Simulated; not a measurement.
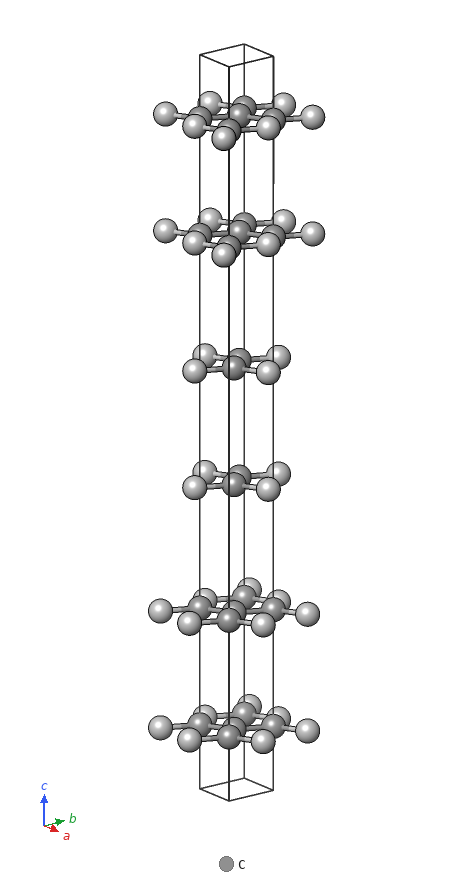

C, space group R-3m (No. 166), a = 2.466 Å, b = 2.466 Å, c = 24.848 Å, α = 90.00°, β = 90.00°, γ = 120.00°. Shown here is a ball-and-stick view of the crystal, taken slightly off an axis. One conventional unit cell is framed, with atoms on its boundary repeated. Periodic images bonded to atoms of the box are shown as well, in fainter colours. The cell is a structure listed in the Materials Project. This isn't the form of C at room conditions, which is graphite.

One fixed geometry was run with a growing share of exact exchange in a hybrid functional, screened with ω = 0.2 Å⁻¹. Alike in all runs: unnamed code; functional HSE06 form with a typed share of exact exchange; potentials built-in PAW; cutoff 420 eV; k mesh 6 × 6 × 6 on the run's cell of 4 atoms; occupations fermi-dirac, width 0.05 eV; no spin polarisation; no spin-orbit coupling.

| share of exact exchange | gap (eV) | pressure (GPa) |
| --- | --- | --- |
| 0.05 | 0.19 | -0.7 |
| 0.10 | 0.21 | -1.7 |
| 0.15 | 0.22 | -2.6 |
| 0.20 | 0.24 | -3.6 |
| 0.25 | 0.25 | -4.5 |
| 0.30 | 0.27 | -5.4 |
| 0.40 | ? | ? |
| 0.50 | 0.34 | -9.0 |

Question: Fit a straight line to the gaps given and fill in the missing row.

Answer: The line is gap = 0.18 eV + 0.32 eV × share, which gives 0.30 eV at 0.40. The run gave 0.30 eV and a pressure of -7.3 GPa.

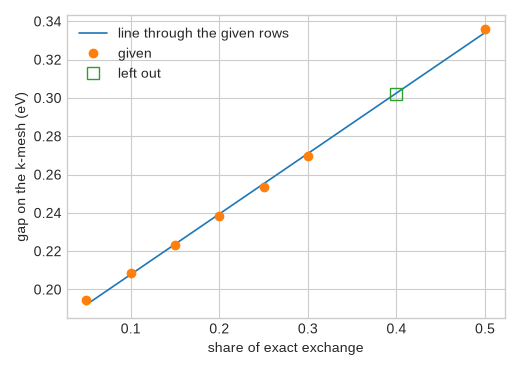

Gap against the share of exact exchange. Gaps are the least found among the computed k-points, which can miss the band edges.

Caveat: the k mesh is coarse (spacing up to 0.49 Å⁻¹), so the values aren't converged, least of all with exact exchange; the pressure holds a Pulay correction of +0.4 GPa for the finite cutoff; the PAW data sets were made with another functional, which shifts forces and pressure a little; gaps of a few tenths of an eV or less are fragile: at this level of theory the bands may already be inverted off the mesh, while the real compound's gap is often wider than semilocal functionals give.

Run times: 8 timed runs behind this (inputs of 4 atoms) needed 23 to 37 s of wall time each (median 25 s), on 2 threads of Arm Neoverse V1. Launch command: `dft run input.yaml --threads 2 --pin off --max-ram 5632MiB --backend cpu --events-out ev --progress --plain --runs-dir out`. The hosts were shared, so the times are rough. The program was a development build.
